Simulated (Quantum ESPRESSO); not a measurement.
Electronic-structure run of AgI (part 2 of 2)

AgI (P6₃mc, 4 atoms in the cell); Kohn-Sham DFT of a periodic cell, PBEsol, spin-orbit coupling, PseudoDojo 0.4 FR PBEsol standard, no spin polarisation (Quantum ESPRESSO 7.5); cutoff 1115.67 eV, 6×6×3 k-mesh, fermi-dirac of 0.05 eV. The structure derives from an entry of the Crystallography Open Database.

Geometry of the input (Å; fractional positions):
```
4.5900  0.0000  0.0000
-2.2950  3.9751  0.0000
0.0000  0.0000  7.5200
I  0.3333  0.6667  0.5000
I  0.6667  0.3333  0.0000
Ag 0.3333  0.6667  0.1300
Ag 0.6667  0.3333  0.6300
```

Log, continued:
```
          k = 0.0000 0.1925 0.0000 ( 11623 PWs)   bands (ev):

   -84.9592 -84.9592 -84.9592 -84.9592 -52.0478 -52.0478 -52.0477 -52.0477
   -46.9390 -46.9390 -46.9387 -46.9387 -46.9342 -46.9342 -46.9341 -46.9341
    -7.2852  -7.2849  -7.0222  -7.0176   1.1138   1.1161   1.1370   1.1616
     1.2458   1.2602   1.3140   1.3168   1.4402   1.4680   1.6141   1.6609
     2.1273   2.2146   2.3805   2.3848   2.3909   2.4454   2.5894   2.6028
     2.7038   2.8201   4.0301   4.1072   4.4255   4.4585   4.6486   4.6713
     5.1660   5.1855   5.4660   5.5329   7.6253   7.6304   8.7038   8.8209
    10.5485  10.5834  11.3881  11.4244  11.5099  11.5217  11.9648  11.9665
    12.2789  12.4054  12.6611  12.6688  13.1839  13.2085  13.9250  13.9335

          k = 0.0000 0.1925 0.2035 ( 11643 PWs)   bands (ev):

   -84.9592 -84.9592 -84.9592 -84.9592 -52.0478 -52.0478 -52.0477 -52.0477
   -46.9390 -46.9389 -46.9388 -46.9388 -46.9342 -46.9342 -46.9341 -46.9341
    -7.2209  -7.2201  -7.0896  -7.0864   1.0264   1.0459   1.0621   1.0760
     1.2743   1.3127   1.3534   1.3542   1.3993   1.4144   1.4407   1.5177
     2.3356   2.3432   2.3789   2.4298   2.4467   2.4863   2.5508   2.5573
     3.2084   3.2763   4.1015   4.1632   4.2532   4.3643   4.6773   4.7050
     4.8200   4.8882   5.1939   5.2103   8.2667   8.3013   8.7630   8.8779
    10.4673  10.5069  10.7450  10.7735  11.4319  11.4929  11.6827  11.6979
    12.1598  12.1608  12.2502  12.2732  14.0046  14.0204  14.5807  14.5875

          k = 0.0000 0.3849 0.0000 ( 11620 PWs)   bands (ev):

   -84.9592 -84.9592 -84.9592 -84.9592 -52.0478 -52.0478 -52.0478 -52.0477
   -46.9390 -46.9389 -46.9388 -46.9388 -46.9343 -46.9343 -46.9342 -46.9342
    -7.1450  -7.1434  -6.9715  -6.9654   1.0444   1.0726   1.1664   1.1792
     1.3063   1.3234   1.3836   1.4653   1.5206   1.6245   1.7409   1.8194
     2.0524   2.2356   2.4007   2.4103   2.4495   2.5142   2.5460   2.6107
     2.7663   2.9343   3.1717   3.2815   3.6615   3.7387   3.9754   4.0005
     4.7020   4.7451   5.0335   5.1136   8.5064   8.5252   9.0584   9.1072
    10.2724  10.4247  11.0611  11.0652  11.6476  11.6570  12.5014  12.7138
    12.7304  12.8282  13.2646  13.2998  13.9586  13.9658  14.7614  14.7843

          k = 0.0000 0.3849 0.2035 ( 11601 PWs)   bands (ev):

   -84.9592 -84.9592 -84.9592 -84.9592 -52.0478 -52.0478 -52.0478 -52.0478
   -46.9390 -46.9389 -46.9388 -46.9388 -46.9343 -46.9343 -46.9342 -46.9342
    -7.1002  -7.0999  -7.0141  -7.0101   0.9901   0.9901   1.0243   1.0429
     1.3375   1.3657   1.4090   1.4580   1.5122   1.5360   1.6092   1.6648
     2.2595   2.3269   2.3798   2.4000   2.4776   2.5827   2.5892   2.6024
     2.9922   3.0913   3.3447   3.3683   3.7494   3.8608   4.2290   4.2325
     4.5287   4.5572   4.8092   4.8559   8.5013   8.5193   9.0654   9.1403
    10.3145  10.3466  10.5646  10.6174  12.0798  12.1279  12.1906  12.2327
    12.4551  12.4774  13.2358  13.2360  13.7366  13.7606  15.1244  15.1307

          k = 0.0000-0.5774 0.0000 ( 11594 PWs)   bands (ev):

   -84.9592 -84.9592 -84.9592 -84.9592 -52.0478 -52.0478 -52.0478 -52.0478
   -46.9390 -46.9390 -46.9388 -46.9388 -46.9343 -46.9343 -46.9343 -46.9343
    -7.0562  -7.0562  -6.9571  -6.9571   1.0772   1.0772   1.1077   1.1077
     1.3507   1.3507   1.5224   1.5224   1.5853   1.5853   1.8196   1.8196
     2.2479   2.2479   2.3780   2.3780   2.5029   2.5029   2.6802   2.6802
     2.8771   2.8771   2.9677   2.9677   3.2658   3.2658   3.7384   3.7384
     4.4152   4.4152   4.8579   4.8579   8.7172   8.7172   9.0181   9.0181
    10.1786  10.1786  11.2905  11.2905  11.6074  11.6074  12.6903  12.6903
    12.9413  12.9413  14.6466  14.6466  14.9086  14.9086  15.0869  15.0870

          k = 0.0000-0.5774 0.2035 ( 11576 PWs)   bands (ev):

   -84.9592 -84.9592 -84.9592 -84.9592 -52.0478 -52.0478 -52.0478 -52.0478
   -46.9389 -46.9389 -46.9389 -46.9389 -46.9343 -46.9343 -46.9343 -46.9343
    -7.0301  -7.0301  -6.9805  -6.9805   0.9779   0.9779   0.9948   0.9948
     1.3844   1.3844   1.4749   1.4749   1.6163   1.6163   1.7343   1.7343
     2.2949   2.2949   2.3568   2.3568   2.5951   2.5951   2.7214   2.7214
     2.7655   2.7655   2.8781   2.8781   3.7834   3.7834   4.0479   4.0479
     4.3823   4.3823   4.6463   4.6463   8.4401   8.4401   8.9357   8.9357
    10.3217  10.3217  10.5274  10.5274  12.1946  12.1946  12.2632  12.2632
    13.1082  13.1082  13.6857  13.6857  14.7857  14.7857  15.5802  15.5802

          k = 0.1667 0.2887 0.0000 ( 11621 PWs)   bands (ev):

   -84.9592 -84.9592 -84.9592 -84.9592 -52.0478 -52.0478 -52.0477 -52.0477
   -46.9390 -46.9389 -46.9388 -46.9388 -46.9343 -46.9343 -46.9342 -46.9342
    -7.1829  -7.1817  -6.9825  -6.9762   1.0926   1.1180   1.1834   1.2069
     1.2462   1.3195   1.3359   1.3905   1.5319   1.5458   1.7265   1.7798
     2.0473   2.2189   2.3587   2.3915   2.4347   2.5080   2.5619   2.6123
     2.7364   2.9214   3.4736   3.5774   3.7866   3.8359   4.0482   4.0776
     4.8157   4.8410   5.0669   5.1486   8.4763   8.5297   9.3928   9.5773
    10.4153  10.4738  10.7044  10.7194  11.6967  11.7175  11.8251  11.8277
    12.7639  12.9122  12.9457  12.9810  13.9421  13.9998  14.0189  14.0602

          k = 0.1667 0.2887 0.2035 ( 11622 PWs)   bands (ev):

   -84.9592 -84.9592 -84.9592 -84.9592 -52.0478 -52.0478 -52.0478 -52.0478
   -46.9390 -46.9389 -46.9388 -46.9388 -46.9343 -46.9343 -46.9342 -46.9342
    -7.1322  -7.1316  -7.0325  -7.0282   1.0213   1.0249   1.0595   1.0737
     1.2834   1.3518   1.3876   1.4219   1.4692   1.5000   1.5394   1.6262
     2.2874   2.3280   2.3836   2.3922   2.4776   2.5258   2.5793   2.6017
     3.1093   3.2138   3.6224   3.6504   3.8008   3.9295   4.1735   4.2397
     4.5524   4.6242   4.8247   4.8713   8.7564   8.7610   9.3606   9.5508
    10.3425  10.4861  10.5263  10.5475  11.4306  11.4506  11.6850  11.6910
    12.3328  12.3903  12.8734  12.9322  14.2711  14.2765  14.3749  14.4588

          k = 0.1667 0.4811 0.0000 ( 11601 PWs)   bands (ev):

   -84.9592 -84.9592 -84.9592 -84.9592 -52.0478 -52.0478 -52.0478 -52.0478
   -46.9390 -46.9389 -46.9389 -46.9388 -46.9343 -46.9343 -46.9343 -46.9343
    -7.0591  -7.0566  -6.9588  -6.9538   1.1113   1.1381   1.1735   1.1967
     1.3076   1.3848   1.4446   1.5198   1.6179   1.6758   1.7446   1.8393
     2.1201   2.2726   2.2974   2.4108   2.4262   2.5668   2.6328   2.6452
     2.7887   2.8486   3.0756   3.1844   3.2291   3.3753   3.5022   3.6849
     4.3476   4.4509   4.5812   4.6836   9.0862   9.2242   9.6176   9.7238
    10.0363  10.0815  11.1381  11.2709  11.5441  11.5881  12.5761  12.6219
    13.0557  13.1360  13.2969  13.3882  14.4189  14.5319  14.8636  14.9351

          k = 0.1667 0.4811 0.2035 ( 11584 PWs)   bands (ev):

   -84.9592 -84.9592 -84.9592 -84.9592 -52.0478 -52.0478 -52.0478 -52.0478
   -46.9390 -46.9389 -46.9389 -46.9389 -46.9343 -46.9343 -46.9343 -46.9343
    -7.0316  -7.0308  -6.9818  -6.9788   1.0188   1.0365   1.0666   1.0834
     1.3052   1.3851   1.4541   1.5212   1.5453   1.6290   1.6789   1.7316
     2.2358   2.2716   2.3861   2.4524   2.4871   2.5658   2.6773   2.7048
     2.8063   2.8327   3.0408   3.0630   3.5397   3.6876   3.9240   4.0079
     4.2268   4.2877   4.5095   4.5995   8.8724   8.9298   9.4078   9.5087
    10.4399  10.5096  10.7249  10.8324  11.3015  11.3752  12.2168  12.2312
    12.8775  12.9132  13.2411  13.2687  14.3279  14.4302  15.0607  15.2478

          k = 0.3333 0.5774 0.0000 ( 11646 PWs)   bands (ev):

   -84.9592 -84.9592 -84.9592 -84.9592 -52.0479 -52.0478 -52.0478 -52.0478
   -46.9390 -46.9389 -46.9389 -46.9389 -46.9344 -46.9344 -46.9343 -46.9343
    -6.9886  -6.9812  -6.9798  -6.9798   1.1747   1.1747   1.2448   1.2489
     1.3532   1.3532   1.5162   1.6990   1.7169   1.7169   1.7975   1.7975
     2.1408   2.1408   2.2002   2.3718   2.3718   2.5218   2.5911   2.5911
     2.8742   2.8742   2.8791   2.9980   2.9980   3.0871   3.9278   3.9683
     3.9683   4.0224   4.2467   4.2467   9.6047   9.7122   9.7122   9.9733
    10.0685  10.0685  12.0428  12.0596  12.0596  12.2717  12.3239  12.3239
    12.7580  13.0020  13.0020  13.0624  13.8226  13.8226  14.9981  15.0971

          k = 0.3333 0.5774 0.2035 ( 11598 PWs)   bands (ev):

   -84.9592 -84.9592 -84.9592 -84.9592 -52.0478 -52.0478 -52.0478 -52.0478
   -46.9390 -46.9389 -46.9389 -46.9389 -46.9344 -46.9344 -46.9343 -46.9343
    -6.9849  -6.9812  -6.9780  -6.9780   1.0938   1.1046   1.1519   1.1519
     1.3036   1.3036   1.5368   1.5368   1.5657   1.6178   1.8148   1.8148
     2.1371   2.1371   2.4167   2.5110   2.5110   2.5667   2.6018   2.6018
     2.8215   2.8215   2.8764   2.9874   3.2778   3.2778   3.8987   3.8987
     4.2240   4.2657   4.2999   4.2999   9.3294   9.5027   9.5594   9.5594
    10.3682  10.3682  11.2730  11.3975  11.5237  11.5237  11.7009  11.7009
    13.6315  13.6315  13.7181  13.7987  13.8131  13.8131  13.9468  13.9468

     the Fermi energy is     6.2318 ev

!    total energy              =    -671.42812588 Ry
     estimated scf accuracy    <          4.3E-11 Ry
     smearing contrib. (-TS)   =      -0.00000009 Ry
     internal energy E=F+TS    =    -671.42812579 Ry

     The total energy is F=E-TS. E is the sum of the following terms:
     one-electron contribution =    -472.21740813 Ry
     hartree contribution      =     249.24589250 Ry
     xc contribution           =    -107.88450035 Ry
     ewald contribution        =    -340.57210981 Ry

     convergence has been achieved in  10 iterations

     Forces acting on atoms (cartesian axes, Ry/au):

     atom    1 type  1   force =    -0.00000000    0.00000000    0.00317930
     atom    2 type  1   force =     0.00000000    0.00000000    0.00317930
     atom    3 type  2   force =     0.00000000   -0.00000000   -0.00317930
     atom    4 type  2   force =     0.00000000    0.00000000   -0.00317930

     Total force =     0.006359     Total SCF correction =     0.000002

     Computing stress (Cartesian axis) and pressure

          total   stress  (Ry/bohr**3)                   (kbar)     P=       -5.70
  -0.00004983  -0.00000000   0.00000000           -7.33       -0.00        0.00
   0.00000000  -0.00004983   0.00000000            0.00       -7.33        0.00
   0.00000000   0.00000000  -0.00001649            0.00        0.00       -2.43

=------------------------------------------------------------------------------=
   JOB DONE.
=------------------------------------------------------------------------------=
```

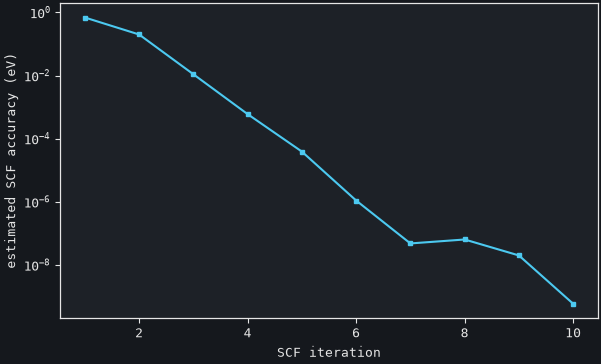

Convergence of the self-consistent field: estimated SCF accuracy against the iteration. The field takes 10 iterations in all.

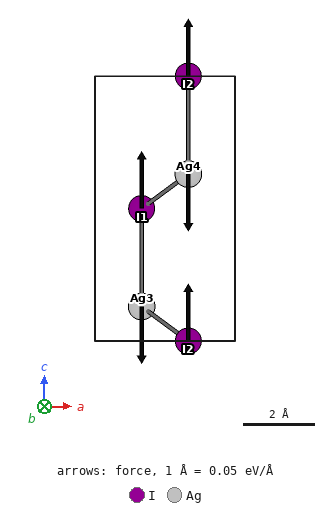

Forces on the atoms as black arrows (ball-and-stick view of the cell of the calculation, along the b axis; atoms are numbered from 1 in the order of the input). The largest act on Ag4 (0.08 eV/Å); I1, I2 (0.08 eV/Å); Ag3 (0.08 eV/Å). The geometry is not a stationary point of this energy.

Summary:

- outcome: converged
- space group (tolerance 0.01 Å): P6₃mc (186)
- electrons treated: 52
- free energy: −9135.2450 eV
- Fermi energy: 6.232 eV
- gap on the k-point mesh: 1.00 eV
- gap on the band path: 1.00 eV
- pressure: −0.57 GPa
- largest force (length of the vector): 0.082 eV/Å
- wall time: 18 min
- peak memory: 1.7 GiB

Hardware used: one thread of Intel Xeon Platinum 8581C (Emerald Rapids). The host was shared with other jobs.
